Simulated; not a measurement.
Geometry relaxation of InP (part 2 of 2)

The same run, continued: InP (F-43m, 2 atoms in the cell); DFT LDA, scalar-relativistic, plane waves, PAW, no spin polarisation; cutoff 420 eV, 10×10×10 k-mesh, fixed occupations. The structure derives from an entry of the Crystallography Open Database. It belongs to a series of runs on one base structure; here: relaxed at 2 GPa.

```
basis re-selected at this cell: Δ(F+E_penalty+E_count) = +2.890e-4 eV, ΔP = -0.003 GPa vs the last step (what re-selecting the basis moved, of the pressure what is left beyond the Pulay correction that the steps carried, after the strain that the cell walked since its last selection, with what the two solves' SCF thresholds leave and, on support functions, any second-order correction that the steps lacked; it is no measure of the basis error at this ecutwfc). This SCF's stress stands 3.27e-3 GPa from its target on what of the cell is left free (relax.cell.stress_tol is 2.00e-2 GPa) and its largest allowed force component is 5.78e-17 eV/Å (relax.f_tol is 1.00e-3 eV/Å): within both
SCF converged after 6 iterations
Free energy (F): -6183.544830 eV
Harris-Foulkes:  -6183.544830 eV  (|F-HF|=2.73e-12)
Internal energy: -6183.544830 eV  (E = F + TS)
E sigma→0 (E₀):  -6183.544830 eV
Fermi energy:    7.314615 eV
--- Per-component energies (eV) ---
  E_band       = -48.702974
  E_kinetic    = 315.854773
  E_local      = -1376.140970  (includes V_loc(G=0)·N_el)
  E_nonlocal   = 405.883755
  E_hartree    = 540.591851
  E_xc         = -275.034230
  E_vxc        = -162.433947  (∫ρ·V_xc dr)
  E_paw        = -4556.399161  (= ΣΔE_a)
  E_vpaw       = -313.050297  (= ΣTr[D̂ρ^β])
  E_aug_tail   = 0.000028  (compensation charges beyond the density's cutoff)
  E_ewald      = -1238.702763
  E_core_change = 0.401888  (= ΣΔE_core)
  E_smearing   = -0.000000  (= −TS)
  E_closure    = 0.000000  (closes the sum)
  Σ components = -6183.544830   (vs F -6183.544830, Δ=0.00e0)
--- Forces (eV/Å), atoms counted from 1 ---
  atom   1  In    -0.00000000    -0.00000000     0.00000000
  atom   2  P      0.00000000     0.00000000    -0.00000000
  max |Σ_I F_I| component: 9.71e-17 eV/Å
--- Stress (GPa, compression-positive) ---
        1.996729      -0.000000      -0.000000
       -0.000000       1.996729       0.000000
       -0.000000       0.000000       1.996729
  P = ⅓ Tr σ = 1.9967 GPa (19.967 kbar)
--- Band table (eV; the first three rows and the last of 47) ---
  k-point 0: bands = ["-6.9630", "-6.9630", "-6.9630", "-6.7843", "-6.7843", "-4.5551", "7.3146", "7.3146", "7.3146", "8.0345", "11.2678", "11.2678", "11.2678"]
  k-point 1: bands = ["-6.9784", "-6.9572", "-6.9572", "-6.7843", "-6.7843", "-4.4308", "6.1061", "7.1766", "7.1766", "8.8212", "11.3532", "11.4688", "11.4688"]
  k-point 2: bands = ["-7.0165", "-6.9432", "-6.9432", "-6.7832", "-6.7832", "-4.0731", "4.4935", "6.8676", "6.8676", "9.1027", "11.8657", "11.8657", "12.0418"]
  k-point 46: bands = ["-7.1447", "-6.8872", "-6.8506", "-6.8138", "-6.7635", "-1.8393", "1.3846", "4.1805", "4.1890", "10.9771", "11.3485", "13.4246", "13.8034"]
--- Relaxed structure (4 steps of the walk, 4 accepted, 1 SCFs on fresh bases) ---
  F+E_penalty+E_count = -6183.54483006 eV   max|allowed force component| = 5.782e-17 eV/Å   (the final SCF, on the basis selected at the relaxed cell)
  cell:  # Å, volume = 48.1714 Å³
    - [-7.515673748520996e-34, 2.88792900038536, 2.88792900038536]
    - [2.88792900038536, 7.229059071670618e-33, 2.88792900038536]
    - [2.88792900038536, 2.88792900038536, 8.018841736769435e-33]
  atoms:
    - { symbol: In, position: [1.8921864536008012e-33, -1.9637975857603656e-33, -1.7379470920263545e-33] }
    - { symbol: P, position: [0.7499999999999999, 0.7499999999999999, 0.7499999999999999] }
```

Trajectory as extended XYZ (Å, eV, eV/Å), 5 frames, from step=1 to step=5
```
2
Lattice="0.0000 2.9135 2.9135 2.9135 0.0000 2.9135 2.9135 2.9135 0.0000" Properties=species:S:1:pos:R:3:forces:R:3 step=1 energy=-6183.55265 pressure_GPa=-0.01
In    0.0000    0.0000    0.0000    0.0000   0.0000   0.0000
P     4.3703    4.3703    4.3703    0.0000   0.0000   0.0000
2
Lattice="0.0000 2.8826 2.8826 2.8826 0.0000 2.8826 2.8826 2.8826 0.0000" Properties=species:S:1:pos:R:3:forces:R:3 step=2 energy=-6183.54152 pressure_GPa=2.45
In    0.0000    0.0000    0.0000    0.0000   0.0000   0.0000
P     4.3240    4.3240    4.3240    0.0000   0.0000   0.0000
2
Lattice="0.0000 2.8882 2.8882 2.8882 0.0000 2.8882 2.8882 2.8882 0.0000" Properties=species:S:1:pos:R:3:forces:R:3 step=3 energy=-6183.54527 pressure_GPa=1.98
In    0.0000    0.0000    0.0000    0.0000   0.0000   0.0000
P     4.3323    4.3323    4.3323    0.0000   0.0000   0.0000
2
Lattice="0.0000 2.8879 2.8879 2.8879 0.0000 2.8879 2.8879 2.8879 0.0000" Properties=species:S:1:pos:R:3:forces:R:3 step=4 energy=-6183.54512 pressure_GPa=2.00
In    0.0000    0.0000    0.0000    0.0000   0.0000   0.0000
P     4.3319    4.3319    4.3319    0.0000   0.0000   0.0000
2
Lattice="0.0000 2.8879 2.8879 2.8879 0.0000 2.8879 2.8879 2.8879 0.0000" Properties=species:S:1:pos:R:3:forces:R:3 step=5 energy=-6183.54483 pressure_GPa=2.00
In    0.0000    0.0000    0.0000    0.0000   0.0000   0.0000
P     4.3319    4.3319    4.3319    0.0000   0.0000   0.0000
```

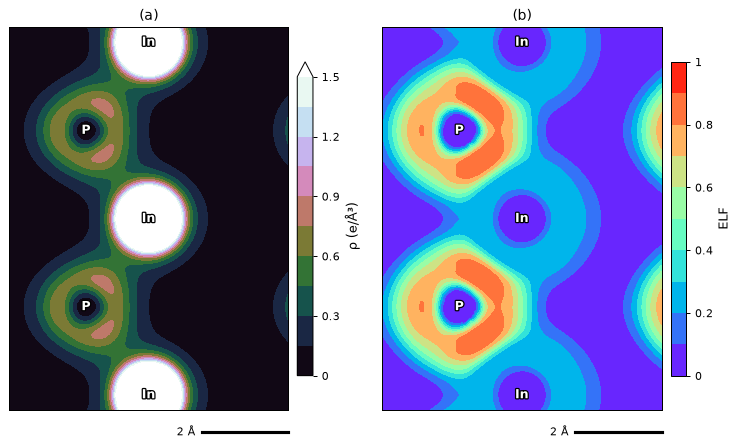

(a) valence electron density; (b) ELF on the (011) plane of the conventional cell. Atoms in the plane: In and P. In–P (2.50 Å): ρ at the midpoint is about 0.48 e/Å³; the ELF is about 0.55 at the midpoint. Away from the nuclei the density in this plane falls to 0.02 e/Å³ at its lowest. The fields are those of the smooth PAW valence density.

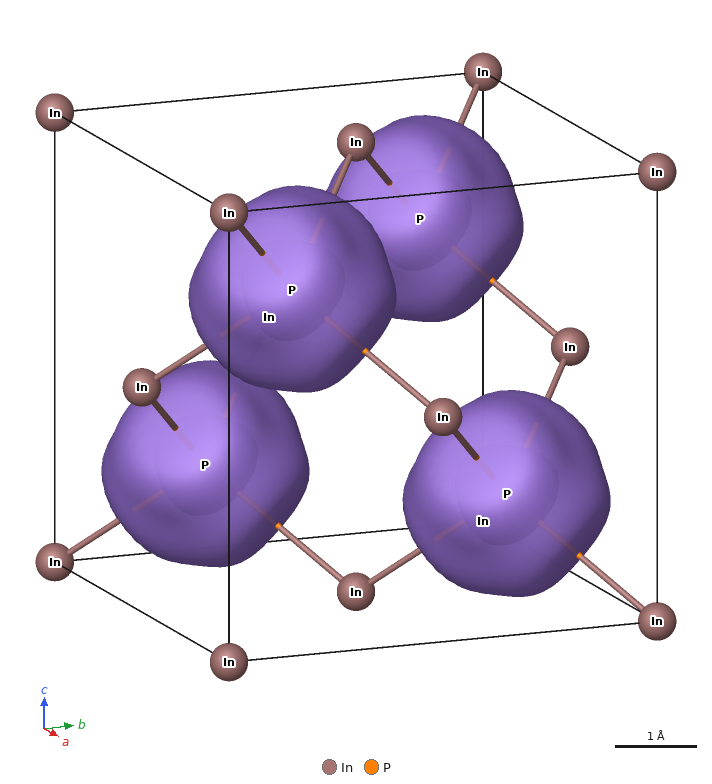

Isosurface of the electron localisation function at 0.65 (purple), seen slightly off an axis. Only the valence region is drawn (cores and ρ < 0.01 e/Å³ removed). Sticks mark near contacts. The outline is the cell set on symmetry axes. Profiles from the grid: In–P (2.50 Å): the ELF is about 0.55 at the midpoint.

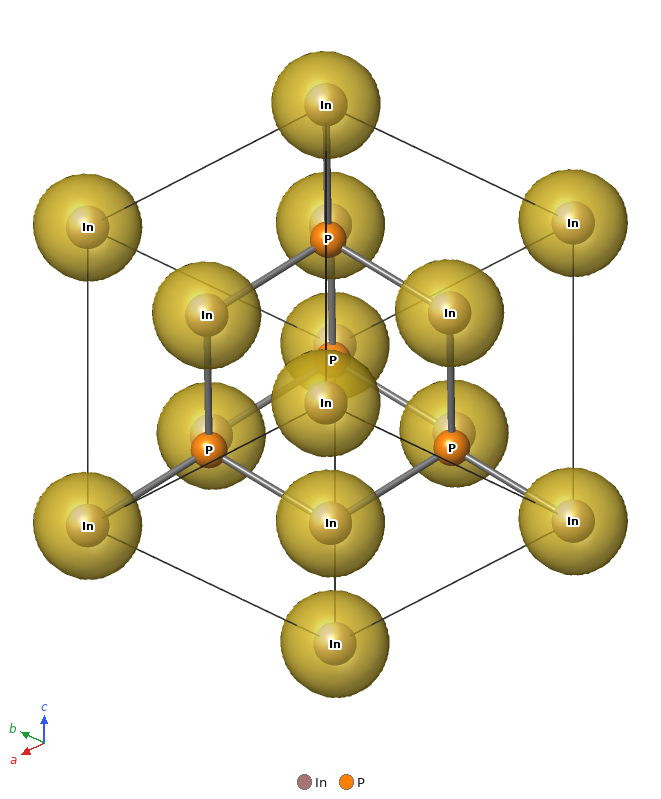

Isosurface of the valence electron density at 0.8 e/Å³ (yellow), seen at an oblique angle. Sticks mark near contacts. The outline is the cell set on symmetry axes. At this value the density breaks into separate islands; it holds about 50 % of the electrons treated as valence (semicore included). It is pinched off along the In–P (2.50 Å) contacts. On the grid the lowest density along these lines, outside the cores, is 0.48 e/Å³ (In–P, 2.50 Å).

This output came from the following input.

Input file
```yaml
crystal:
  lattice:
    - [0.0, 2.9135471588, 2.9135471588]
    - [2.9135471588, 0.0, 2.9135471588]
    - [2.9135471588, 2.9135471588, 0.0]
  atoms:
    - { symbol: In, position: [0.0, 0.0, 0.0] }
    - { symbol: P, position: [0.75, 0.75, 0.75] }
basis:
  ecutwfc: 420
kpoints:
  mp_grid: { grid: [10, 10, 10] }
hamiltonian:
  xc: lda
scf:
  occupations: { method: fixed }
output:
  forces: true
  stress: true
  eigenvalues: true
  write_density: true
  write_potential: true
  elf: true
  volumetric_format: npy
relax:
  adjacent_minimum: "off"
  f_tol: 0.001
  max_steps: 60
  cell: { stress_tol: 0.02, p_target: 2.0 }
```

Launched with:
```bash
dft run input.yaml --threads 1 --pin off --max-ram 3072MiB --backend cpu --events-out ev --progress --plain --runs-dir out
```

Results in brief

| quantity | value |
| --- | --- |
| outcome | converged |
| space group (tolerance 0.01 Å) | F-43m (216) |
| electrons treated | 18 |
| free energy | −6183.5448 eV |
| Fermi energy | 7.315 eV |
| gap on the k-point mesh | 0.72 eV |
| pressure | 2.00 GPa |
| final volume | 48.17 Å³ |
| largest force (length of the vector) at the end | under 0.001 eV/Å |
| final cell | a = 4.084 Å, b = 4.084 Å, c = 4.084 Å, α = 60.00°, β = 60.00°, γ = 60.00° |
| hardware | 1 thread of AMD EPYC (Zen 3), 32 GiB of memory available, shared host |
| wall time | 12 s |
| peak memory | 0.39 GiB |
